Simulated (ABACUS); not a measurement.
# Band-structure run, with input and output: ZnS (part 2 of 2)

ZnS (F-43m, 2 atoms in the cell); Kohn-Sham DFT of a periodic cell, r2SCAN, SG15 ONCV 1.2 PBE, no spin polarisation (ABACUS 3.10.1); cutoff 1360.57 eV, 7×7×7 k-mesh, fermi-dirac of 0.05 eV. The structure derives from an entry of the Crystallography Open Database.

Geometry of the input (Å; fractional positions):
```
0.0000  2.7020  2.7020
2.7020  0.0000  2.7020
2.7020  2.7020  0.0000
Zn 0.7500  0.7500  0.7500
S  0.0000  0.0000  0.0000
```

What the program printed, continued:
```
----------------------------------------------------------

 LCAO ALGORITHM --------------- ION=   1  ELEC=   5--------------------------------

 Density error is 0.00016842787604
----------------------------------------------------------
     Energy           Rydberg                 eV
----------------------------------------------------------
 E_KohnSham     -420.9986584021      -5727.9806046238
 E_Harris       -421.0114914265      -5728.1552068782
 E_Fermi        0.6380989658         8.6817818232
----------------------------------------------------------

 LCAO ALGORITHM --------------- ION=   1  ELEC=   6--------------------------------

 Density error is 3.30210253055e-05
----------------------------------------------------------
     Energy           Rydberg                 eV
----------------------------------------------------------
 E_KohnSham     -420.9986589051      -5727.9806114682
 E_Harris       -421.0015288300      -5728.0196587987
 E_Fermi        0.6382868434         8.6843380286
----------------------------------------------------------

 LCAO ALGORITHM --------------- ION=   1  ELEC=   7--------------------------------

 Density error is 1.02684955407e-05
----------------------------------------------------------
     Energy           Rydberg                 eV
----------------------------------------------------------
 E_KohnSham     -420.9986589162      -5727.9806116185
 E_Harris       -420.9991813897      -5727.9877202360
 E_Fermi        0.6382472801         8.6837997421
----------------------------------------------------------

 LCAO ALGORITHM --------------- ION=   1  ELEC=   8--------------------------------

 Density error is 8.74023263462e-07
----------------------------------------------------------
     Energy           Rydberg                 eV
----------------------------------------------------------
 E_KohnSham     -420.9986589165      -5727.9806116226
 E_Harris       -420.9985971808      -5727.9797716658
 E_Fermi        0.6382409379         8.6837134518
----------------------------------------------------------

 LCAO ALGORITHM --------------- ION=   1  ELEC=   9--------------------------------

 Density error is 7.78637243765e-08
----------------------------------------------------------
     Energy           Rydberg                 eV
----------------------------------------------------------
 E_KohnSham     -420.9986589165      -5727.9806116226
 E_KS(sigma->0) -420.9986589165      -5727.9806116226
 E_Harris       -420.9986625759      -5727.9806614119
 E_band         -48.7810646061       -663.7004331485
 E_one_elec     -338.2557144811      -4602.2050980046
 E_Hartree      173.0499938197       2354.4659548131
 E_xc           -41.1976254507       -560.5224501990
 E_Ewald        -214.5953128044      -2919.7190182322
 E_entropy(-TS) -0.0000000000        -0.0000000000
 E_descf        0.0000000000         0.0000000000
 E_exx          0.0000000000         0.0000000000
 E_Fermi        0.6382410601         8.6837151146
----------------------------------------------------------

 charge density convergence is achieved
 final etot is -5727.9806116 eV
 EFERMI = 8.6837151146 eV

 STATE ENERGY(eV) AND OCCUPATIONS    NSPIN == 1
 1/20 kpoint (Cartesian) = 0.0000 0.0000 0.0000 (1147 pws)
       1       -121.420     0.00583090
       2       -74.4742     0.00583090
       3       -74.4742     0.00583090
       4       -74.4742     0.00583090
       5       -6.50269     0.00583090
       6       0.512481     0.00583090
       7       0.512481     0.00583090
       8       0.512481     0.00583090
       9        1.01333     0.00583090
      10        1.01333     0.00583090
      11        7.23007     0.00583090
      12        7.23007     0.00583090
      13        7.23007     0.00583090
      14        9.97439    3.58985e-14
      15        14.3061    8.52543e-52
      16        14.3061    8.52543e-52
      17        14.3061    8.52543e-52
      18        19.6664        0.00000
      19        19.6664        0.00000
      20        20.5799        0.00000
      21        24.8917        0.00000
      22        24.8917        0.00000
      23        24.8917        0.00000

 2/20 kpoint (Cartesian) = 0.026435 0.026435 0.026435 (1129 pws)
       1       -121.420      0.0466472
       2       -74.4742      0.0466472
       3       -74.4742      0.0466472
       4       -74.4742      0.0466472
       5       -6.34970      0.0466472
       6       0.525440      0.0466472
       7       0.539800      0.0466472
       8       0.539800      0.0466472
       9        1.01211      0.0466472
      10        1.01211      0.0466472
      11        5.88353      0.0466472
      12        7.04080      0.0466472
      13        7.04080      0.0466472
      14        10.9259    1.56040e-21
      15        14.2494    2.11571e-50
      16        14.6244    1.17160e-53
      17        14.6244    1.17160e-53
      18        19.1200        0.00000
      19        19.1200        0.00000
      20        21.6051        0.00000
      21        24.4700        0.00000
      22        26.3933        0.00000
      23        26.3933        0.00000

 3/20 kpoint (Cartesian) = 0.052871 0.052871 0.052871 (1131 pws)
       1       -121.420      0.0466472
       2       -74.4743      0.0466472
       3       -74.4742      0.0466472
       4       -74.4742      0.0466472
       5       -5.97243      0.0466472
       6       0.594084      0.0466472
       7       0.594084      0.0466472
       8       0.636993      0.0466472
       9        1.02030      0.0466472
      10        1.02030      0.0466472
      11        3.86328      0.0466472
      12        6.66223      0.0466472
      13        6.66223      0.0466472
      14        11.3251    5.32673e-25
      15        14.9387    2.17937e-56
      16        14.9387    2.17937e-56
      17        15.3430    6.71848e-60
      18        19.2898        0.00000
      19        19.2898        0.00000
      20        21.6201        0.00000
      21        26.5093        0.00000
      22        28.2627        0.00000
      23        28.2627        0.00000

 4/20 kpoint (Cartesian) = 0.079306 0.079306 0.079306 (1128 pws)
       1       -121.420      0.0466472
       2       -74.4744      0.0466472
       3       -74.4742      0.0466472
       4       -74.4742      0.0466472
       5       -5.62633      0.0466472
       6       0.627094      0.0466472
       7       0.627094      0.0466472
       8        1.02768      0.0466472
       9        1.04168      0.0466472
      10        1.04168      0.0466472
      11        2.23930      0.0466472
      12        6.39158      0.0466472
      13        6.39158      0.0466472
      14        11.1407    2.12478e-23
      15        14.8067    3.05424e-55
      16        14.8067    3.05424e-55
      17        16.9641    5.57661e-74
      18        21.0382        0.00000
      19        21.0382        0.00000
      20        21.3148        0.00000
      21        24.7563        0.00000
      22        25.5303        0.00000
      23        25.5303        0.00000

 5/20 kpoint (Cartesian) = 0.0000 0.0000 0.052871 (1126 pws)
       1       -121.420      0.0349854
       2       -74.4742      0.0349854
       3       -74.4742      0.0349854
       4       -74.4742      0.0349854
       5       -6.29837      0.0349854
       6       0.499121      0.0349854
       7       0.564702      0.0349854
       8       0.564702      0.0349854
       9       0.993840      0.0349854
      10        1.02808      0.0349854
      11        5.96369      0.0349854
      12        6.70906      0.0349854
      13        6.70906      0.0349854
      14        11.3897    1.09740e-25
      15        13.3739    6.38422e-43
      16        15.1541    2.20286e-58
      17        15.1541    2.20286e-58
      18        17.9596    9.43093e-83
      19        19.9545        0.00000
      20        22.0906        0.00000
      21        25.5643        0.00000
      22        25.5643        0.00000
      23        26.5620        0.00000

 6/20 kpoint (Cartesian) = 0.026435 0.079306 0.026435 (1137 pws)
       1       -121.420       0.139942
       2       -74.4743       0.139942
       3       -74.4742       0.139942
       4       -74.4742       0.139942
       5       -5.99381       0.139942
       6       0.534507       0.139942
       7       0.624982       0.139942
       8       0.635391       0.139942
       9       0.991416       0.139942
      10        1.04192       0.139942
      11        4.44683       0.139942
      12        6.27021       0.139942
      13        6.31194       0.139942
      14        12.0866    3.87992e-31
      15        13.3659    2.99974e-42
      16        15.5095    7.20539e-61
      17        15.7863    2.84115e-63
      18        17.9446    5.08776e-82
      19        20.2232        0.00000
      20        23.0931        0.00000
      21        26.1089        0.00000
      22        27.0041        0.00000
      23        28.2146        0.00000

[... levels at 14 further k points ...]

 correction force for each atom along direction 1 is 0.0442683
 correction force for each atom along direction 2 is 0.0222927
 correction force for each atom along direction 3 is 0.0257654
------------------------------------------------------------------------------------------
 TOTAL-FORCE (eV/Angstrom)
------------------------------------------------------------------------------------------
                       Zn1         0.0000000000         0.0000000000         0.0000000000
                        S1         0.0000000000         0.0000000000         0.0000000000
------------------------------------------------------------------------------------------

----------------------------------------------------------------
 TOTAL-STRESS (KBAR)
----------------------------------------------------------------
        10.9668301110         0.0000000000         0.0000000000
         0.0000000000        10.9668301110         0.0000000000
        -0.0000000000         0.0000000000        10.9668301110
----------------------------------------------------------------
 TOTAL-PRESSURE: 10.966830 KBAR

 --------------------------------------------
 !FINAL_ETOT_IS -5727.9806116226454833 eV
 --------------------------------------------
```

Standard output:
```
ABACUS v3.10.1

               Atomic-orbital Based Ab-initio Computation at UStc

 dft_functional readin is: MGGA_X_R2SCAN+MGGA_C_R2SCAN
 dft_functional in pseudopot file is: PBE
 Please make sure this is what you need
 dft_functional readin is: MGGA_X_R2SCAN+MGGA_C_R2SCAN
 dft_functional in pseudopot file is: PBE
 Please make sure this is what you need

%%%%%%%%%%%%%%%%%%%%%%%%%%%%%%%%%%%%%%%%%%%%%%%%%%%%%%%%%%%%%%%%%%%%%%%%%%%%%%%%%%%%%%%%%%%%%%%%%%%%%%%%%
 Warning: the number of valence electrons in pseudopotential > 12 for Zn: [Ar] 3d10 4s2
 Pseudopotentials with additional electrons can yield (more) accurate outcomes, but may be less efficient.
 If you're confident that your chosen pseudopotential is appropriate, you can safely ignore this warning.
%%%%%%%%%%%%%%%%%%%%%%%%%%%%%%%%%%%%%%%%%%%%%%%%%%%%%%%%%%%%%%%%%%%%%%%%%%%%%%%%%%%%%%%%%%%%%%%%%%%%%%%%%

 UNIFORM GRID DIM        : 45 * 45 * 45
 UNIFORM GRID DIM(BIG)   : 15 * 15 * 15
func,idMGGA_X_R2SCAN 497
func,idMGGA_C_R2SCAN 498
 ---------------------------------------------------------
 Self-consistent calculations for electrons
 ---------------------------------------------------------
 SPIN    KPOINTS         PROCESSORS  THREADS     NBASE
 1       20              4           4           39
 ---------------------------------------------------------
 Use Systematically Improvable Atomic bases
 ---------------------------------------------------------
 ELEMENT ORBITALS        NBASE       NATOM       XC
 Zn      3s2p2d1f-7au    26          1
 S       2s2p1d-7au      13          1
 ---------------------------------------------------------
 Initial plane wave basis and FFT box
 ---------------------------------------------------------
 -------------------------------------------
 SELF-CONSISTENT :
 -------------------------------------------
 START CHARGE      : atomic
 ITER       ETOT/eV          EDIFF/eV         DRHO         DKIN
 GE1     -5.72693014e+03   0.00000000e+00   4.2189e-02   8.2300e-01
 GE2     -5.72767701e+03  -7.46868576e-01   1.7674e-02   4.4452e-01
 GE3     -5.72797773e+03  -3.00724349e-01   8.9995e-03   2.9400e-02
 GE4     -5.72798020e+03  -2.46339369e-03   1.1191e-03   1.6598e-02
 GE5     -5.72798060e+03  -4.08916224e-04   1.6843e-04   1.9768e-03
 GE6     -5.72798061e+03  -6.84443208e-06   3.3021e-05   2.1997e-04
 GE7     -5.72798061e+03  -1.50241141e-07   1.0268e-05   1.4243e-05
 GE8     -5.72798061e+03  -4.13765999e-09   8.7402e-07   3.8784e-06
 GE9     -5.72798061e+03  -3.48027476e-11   7.7864e-08   3.5146e-06
----------------------------------------------------------------
 TOTAL-STRESS (KBAR)
----------------------------------------------------------------
        10.9668301110         0.0000000000         0.0000000000
         0.0000000000        10.9668301110         0.0000000000
        -0.0000000000         0.0000000000        10.9668301110
----------------------------------------------------------------
 TOTAL-PRESSURE: 10.966830 KBAR
```

File mulliken.txt:
```
 0
CALCULATE THE MULLIkEN ANALYSIS FOR EACH ATOM
 Total charge:	26
Decomposed Mulliken populations
0                             Zeta of Zn              Spin 1
s                                      0              2.0023
s                                      1              0.6230
s                                      2             -0.0165
SUM OVER M+Zeta                                       2.6088

pz                                     0              2.0001
px                                     0              2.0001
py                                     0              2.0001
SUM OVER M                                            6.0004
pz                                     1              0.2629
px                                     1              0.2714
py                                     1              0.2943
SUM OVER M                                            0.8287
SUM OVER M+Zeta                                       6.8290

dz^2                                   0              1.9878
dxz                                    0              1.9812
dyz                                    0              1.9790
dx^2-y^2                               0              1.9898
dxy                                    0              1.9803
SUM OVER M                                            9.9181
dz^2                                   1              0.0523
dxz                                    1              0.0695
dyz                                    1              0.0680
dx^2-y^2                               1              0.0332
dxy                                    1              0.0760
SUM OVER M                                            0.2991
SUM OVER M+Zeta                                      10.2172

fz^3                                   0              0.0069
fxz^2                                  0              0.0076
fyz^2                                  0              0.0073
fzx^2-zy^2                             0              0.0064
fxyz                                   0              0.0074
fx^3-3*xy^2                            0              0.0053
f3yx^2-y^3                             0              0.0072
SUM OVER M                                            0.0481
SUM OVER M+Zeta                                       0.0481

SUM OVER M+Zeta+L                                    19.7031

Total Charge on atom:                 Zn             19.7031


1                              Zeta of S              Spin 1
s                                      0              1.8093
s                                      1              0.0218
SUM OVER M+Zeta                                       1.8310

pz                                     0              1.4194
px                                     0              1.4443
py                                     0              1.4742
SUM OVER M                                            4.3379
pz                                     1              0.0026
px                                     1              0.0004
py                                     1              0.0129
SUM OVER M                                            0.0159
SUM OVER M+Zeta                                       4.3537

dz^2                                   0              0.0228
dxz                                    0              0.0215
dyz                                    0              0.0231
dx^2-y^2                               0              0.0159
dxy                                    0              0.0288
SUM OVER M                                            0.1121
SUM OVER M+Zeta                                       0.1121

SUM OVER M+Zeta+L                                     6.2969

Total Charge on atom:                  S              6.2969
```

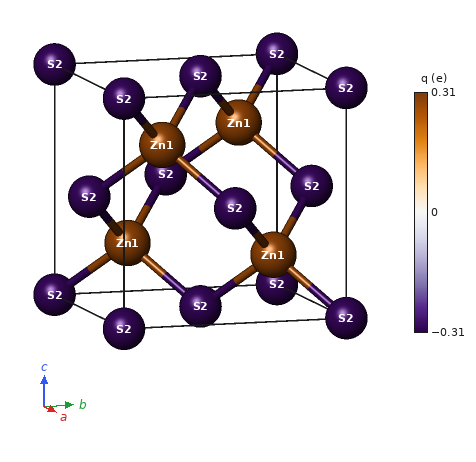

Figure 1. Mulliken charges, as the colour of each atom (ball-and-stick view of the cell 4 times as large as that of the calculation, set on its symmetry axes, seen slightly off an axis; atoms are numbered from 1 in the order of the input). By element: Zn +0.30 and S −0.30 e.
